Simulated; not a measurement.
```
K Mg F
1.0
    -4.05388    4.05388    4.05388
     4.05388   -4.05388    4.05388
     4.05388    4.05388   -4.05388
K Mg F
4 4 12
Direct
  0.50000 0.50000 0.50000
  0.00000 0.00000 0.50000
  0.00000 0.50000 0.00000
  0.50000 0.00000 0.00000
  0.50000 0.50000 0.00000
  0.00000 0.00000 0.00000
  0.00000 0.50000 0.50000
  0.50000 0.00000 0.50000
  0.25000 0.00000 0.25000
  0.75000 0.50000 0.25000
  0.75000 0.00000 0.75000
  0.25000 0.50000 0.75000
  0.75000 0.25000 0.50000
  0.25000 0.75000 0.50000
  0.25000 0.25000 0.00000
  0.75000 0.75000 0.00000
  0.00000 0.25000 0.25000
  0.50000 0.75000 0.25000
  0.50000 0.25000 0.75000
  0.00000 0.75000 0.75000
```

Space group Pm-3m; a cell that goes back to a database of computed crystals (as listed there, or changed since), not necessarily the ambient phase.

Level of theory: DFT PBE, scalar-relativistic, plane waves, PAW.

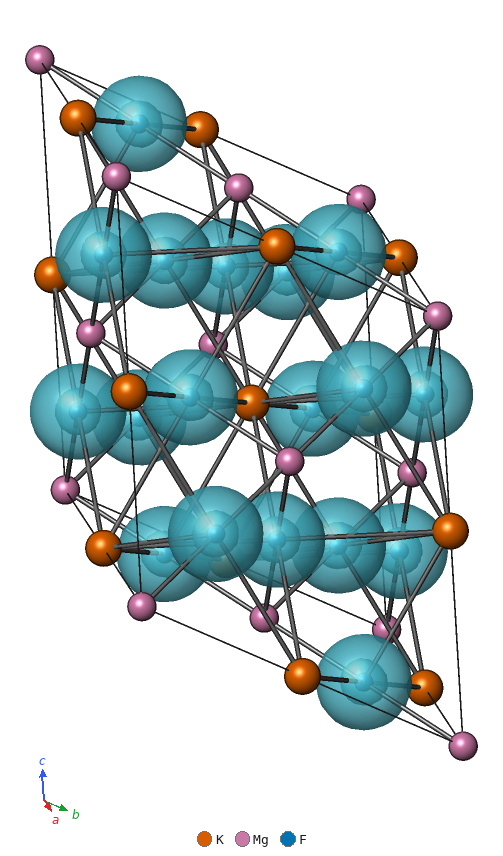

KMgF$_{3}$. Isosurface of the ELF at 0.75 (cyan), seen slightly off an axis. Only the valence region is drawn (cores and ρ < 0.01 e/Å³ removed). Sticks mark near contacts.

In a PAW calculation such maps are meaningful between the atoms, not at the nuclei.

### Where are the electrons localised?

The ELF exceeds this value in twelve regions wrapped around F (the valence shell of each), counted in one cell of 20 atoms. Any copies at cell faces, edges or corners count once. Along the contacts the grid gives the following. Mg–F (2.03 Å): the ELF peaks at about 0.80 in the valence shell of F, 0.6 Å from its nucleus, and is about 0.20 at the midpoint: an ionic contact with no shared pair. K–F (2.87 Å): the ELF is about 0 at the midpoint; an ionic contact with no shared pair.

### Metal or insulator at this level of theory?

It is gapped, with a Kohn–Sham gap of 8.0 eV on the k-point mesh (the band edges may lie off the mesh, which would make the gap smaller).

Cost: the PBE single point behind this (20 atoms in its input) took 1 s of wall time on 8 threads of Arm Neoverse V1, with a peak memory of 0.57 GiB. Command: `dft run input.yaml --threads 8 --pin off --max-ram 14336MiB --backend cpu --events-out ev --progress --plain --runs-dir out`. The host was shared, so the time is rough. The program was a development build.
